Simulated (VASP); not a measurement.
Input of the run:

POSCAR:
```
PbI2
1.0
    4.5550000000      0.0000000000      0.0000000000
   -2.2775000000      3.9447457142      0.0000000000
    0.0000000000      0.0000000000      6.9770000000
Pb I
1 2
Direct
    0.0000000000      0.0000000000      0.0000000000
    0.6666666667      0.3333333333      0.7350000000
    0.3333333333      0.6666666667      0.2650000000
```

INCAR.step1:
```
SYSTEM = PbI2
PREC = Accurate
ENCUT = 520
EDIFF = 1E-6
ISMEAR = 0
SIGMA = 0.02
LREAL = .False.
LASPH = .True.
NELM = 100
ALGO = Normal
ISIF = 2
LWAVE = .False.
LCHARG = .True.
GGA = PE
NBANDS = 21
```

KPOINTS.step1:
```
regular mesh
0
Gamma
  8 8 4
  0 0 0
```

INCAR.step2:
```
SYSTEM = PbI2
PREC = Accurate
ENCUT = 520
EDIFF = 1E-6
ISMEAR = 0
SIGMA = 0.05
LREAL = .False.
LASPH = .True.
NELM = 100
ALGO = Normal
ISIF = 2
LWAVE = .False.
LCHARG = .False.
GGA = PE
NBANDS = 21
ICHARG = 11
```

KPOINTS.step2:
```
path GMKGALHA,LM,KH
20
line-mode
reciprocal
 0.0000000000  0.0000000000  0.0000000000  G
 0.5000000000  0.0000000000  0.0000000000  M

 0.5000000000  0.0000000000  0.0000000000  M
 0.3333333333  0.3333333333  0.0000000000  K

 0.3333333333  0.3333333333  0.0000000000  K
 0.0000000000  0.0000000000  0.0000000000  G

 0.0000000000  0.0000000000  0.0000000000  G
 0.0000000000  0.0000000000  0.5000000000  A

 0.0000000000  0.0000000000  0.5000000000  A
 0.5000000000  0.0000000000  0.5000000000  L

 0.5000000000  0.0000000000  0.5000000000  L
 0.3333333333  0.3333333333  0.5000000000  H

 0.3333333333  0.3333333333  0.5000000000  H
 0.0000000000  0.0000000000  0.5000000000  A

 0.5000000000  0.0000000000  0.5000000000  L
 0.5000000000  0.0000000000  0.0000000000  M

 0.3333333333  0.3333333333  0.0000000000  K
 0.3333333333  0.3333333333  0.5000000000  H
```

System: CdI2-type PbI$_{2}$, space group P-3m1 (No. 164), 3 atoms in the cell.

Computed with VASP 6.6.1: PBE, VASP PAW PBE potentials, release 64 (Pb_d, I), no spin polarisation, no spin-orbit coupling, 8×8×4 k mesh, 520 eV cutoff, Gaussian smearing of 0.02 eV.

What does the calculation give for the electronic structure? The path is Γ–M–K–Γ–A–L–H–A|L–M|K–H.

The material is gapped. The gap along this path is 2.22 eV and direct: both edges lie at A. At H the top valence band lies only 0.08 eV lower. The top valence level at A is a single band, not degenerate (spin aside). The top valence band spans 0.8 eV and the lowest conduction band 2.1 eV. The direct gaps are 3.90 eV at L, 3.25 eV at M and 5.01 eV at K.

Spin-orbit coupling is left out, which matters for Pb and I.

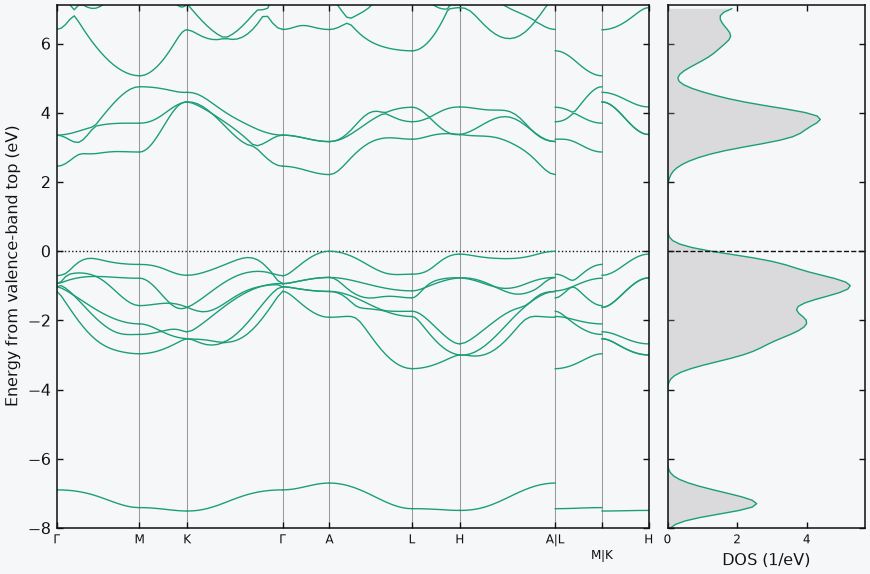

Band structure and density of states. Energies are counted from the top of the valence band. The DOS curve is built from the levels of the k mesh with Gaussians 0.55 eV wide, which also blur the band edges; ripples of that width can come from the mesh.

Cost: the PBE band structure behind this (3 atoms in its input) took 5.8 min (wall time) on one MPI rank of Intel Xeon Platinum 8488C (Sapphire Rapids). The command was `mpirun -np 1 vasp_std > vasp.out`. The host was shared, so the time is rough.
